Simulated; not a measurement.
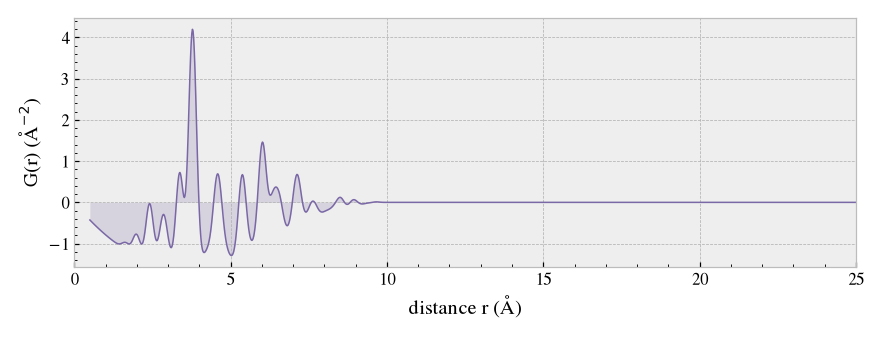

Computed X-ray G(r), with each pair weighted by the product of the atomic numbers (X-ray weights at Q = 0) and a uniform peak width σ = 0.12 Å, for spherical particles of VPbO₃ with the bulk structure: the bulk G(r) is multiplied by the envelope of a sphere of diameter D, 1 − 3r/2D + r³/2D³, with no surface relaxation. The number density is 0.0735 atoms per Å³. Basis of the simulation: the end point of a relaxation (final pressure about 2.5 GPa) with the program, DFT, PAW plane waves, pbe+U.

How large are the particles?

About 10 Å (1.0 nm): the signal vanishes at r = D, fading from view somewhat earlier.

Roughly how many atoms does one particle hold?

About 38 (number density 0.0735 Å⁻³ times πD³/6).

Cost: the run behind this (10 atoms in its input) took 7.5 min of wall time on 2 threads of Arm Neoverse V2. The host was shared, so the time is rough. The program was a development build.
